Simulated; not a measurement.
Start from this file.

```
B N
1.0
     3.76827   -6.52684    0.00000
    -7.53654    0.00000    0.00000
     0.00000    0.00000   -8.34316
B N
19 18
Direct
  0.00864 0.02051 0.44216
  0.67546 0.02076 0.44193
  0.34204 0.02076 0.44184
  0.00819 0.68706 0.44041
  0.67562 0.68708 0.44036
  0.34196 0.68719 0.44343
  0.00848 0.35389 0.44169
  0.67557 0.35440 0.44214
  0.34218 0.35390 0.44157
  0.11023 0.88749 0.00303
  0.77728 0.88755 0.00323
  0.44377 0.88755 0.00894
  0.11125 0.55687 0.00022
  0.78188 0.56394 0.96080
  0.44557 0.55690 0.00038
  0.11046 0.22096 0.99942
  0.77958 0.21693 0.00168
  0.43727 0.21687 0.00158
  0.69285 0.38799 0.79876
  0.00000 0.00000 0.00000
  0.66612 0.99859 0.00993
  0.33240 0.99853 0.00983
  0.00275 0.66832 0.99510
  0.66554 0.66838 0.99556
  0.33301 0.66610 0.00654
  0.99952 0.33269 0.99800
  0.66370 0.32744 0.98450
  0.33318 0.33272 0.99794
  0.11979 0.90950 0.44193
  0.78646 0.90951 0.44193
  0.45311 0.90948 0.44305
  0.11972 0.57613 0.44253
  0.78662 0.57650 0.43578
  0.45316 0.57614 0.44243
  0.11980 0.24285 0.44230
  0.78656 0.24273 0.43903
  0.45292 0.24273 0.43873
```

Q: Work out the structure from the coordinates.

A: This is B$_{19}$N$_{18}$. Apart from translations it has no symmetry (space group P1). With Z = 1, the cell contains 19 B, 18 N. The contacts within bonding distance build BN and B10N9 layers parallel to (001).

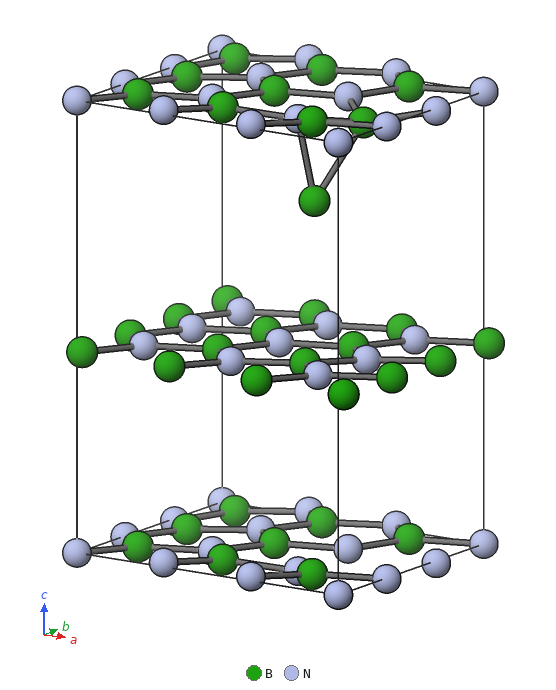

Shown here is a ball-and-stick view of the crystal, taken slightly off an axis. The lines enclose the simulation cell; boundary atoms appear with their images. Colours: boron green, nitrogen light blue.

Its origin is a structure listed in the Materials Project, repeated into a supercell with a point defect put in. The atoms were relaxed in a fixed cell with DFT PBE, scalar-relativistic, plane waves, PAW.

A run of the PBE relaxation behind this (37 atoms in its input) needed 5.2 min of wall time on 4 threads of Intel Xeon 6975P-C (Granite Rapids), with a peak memory of 1.8 GiB. Launch command: `dft run input.yaml --threads 4 --pin off --max-ram 10240MiB --backend cpu --events-out ev --progress --plain --runs-dir out`. The host was shared with other jobs. The program was a development build.
